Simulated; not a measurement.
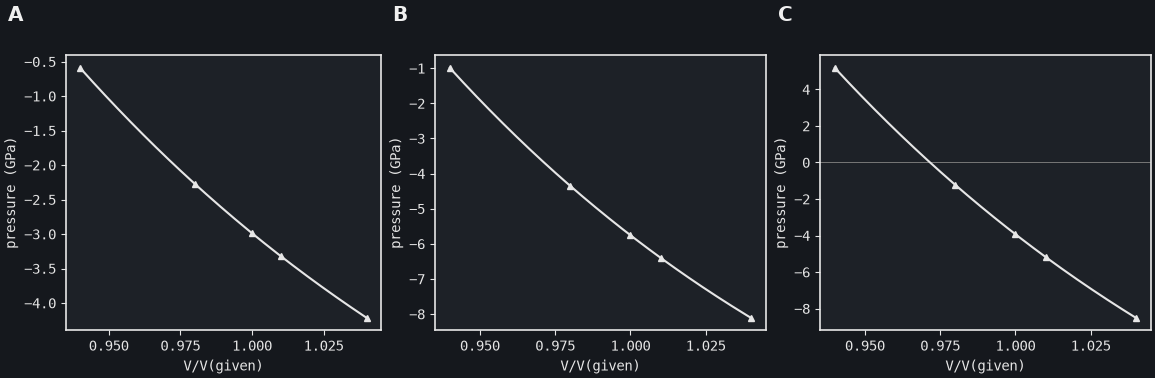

Each panel shows the pressure against V/V(given) for one of these solids: Al₂Pt, Fm-3m (No. 225), 17.2 Å³/atom; Li₂S, Fm-3m (No. 225), 15.5 Å³/atom; YGa₂, P6/mmm (No. 191), 21.0 Å³/atom.

How it was computed, with an electronic-structure code: periodic Kohn-Sham DFT of a crystal at fixed atoms, scaled to the stated factor times the given cell; pressure positive in compression, energy less spherical unpolarised free atoms. Level: LDA.

Question: Match the panels to the solids.

Answer: A is Li₂S (pressure from −4.215 GPa to −0.591 GPa); B is YGa₂ (pressure from −8.108 GPa to −0.990 GPa); C is Al₂Pt (pressure from −8.5 GPa to 5.2 GPa).

For Al₂Pt, limits of the calculation: PAW files made with PBE; no spin-orbit coupling on heavy atoms.

For Li₂S, limits of the calculation: PAW files made with PBE; the volumes run don't bracket the minimum of the energy, so any equilibrium value is extrapolated.

For YGa₂, limits of the calculation: PAW files made with PBE; no gap: field gradients move with the k mesh; the volumes run don't bracket the minimum of the energy, so any equilibrium value is extrapolated; the atomic fractions, and in a volume scan the shape, are frozen while scaling, which makes layered, chain and framework solids too stiff.

Time and hardware: 15 timed runs behind this (inputs of 3 atoms) needed 1.2 to 32 s of wall time each (median 6.7 s), on one thread of Arm Neoverse V1 or Arm Neoverse V2. Launch command: `dft run input.yaml --threads 1 --pin off --max-ram 4096MiB --backend cpu --events-out ev --progress --plain --runs-dir out`. The hosts were shared with other jobs. The program was a development build.
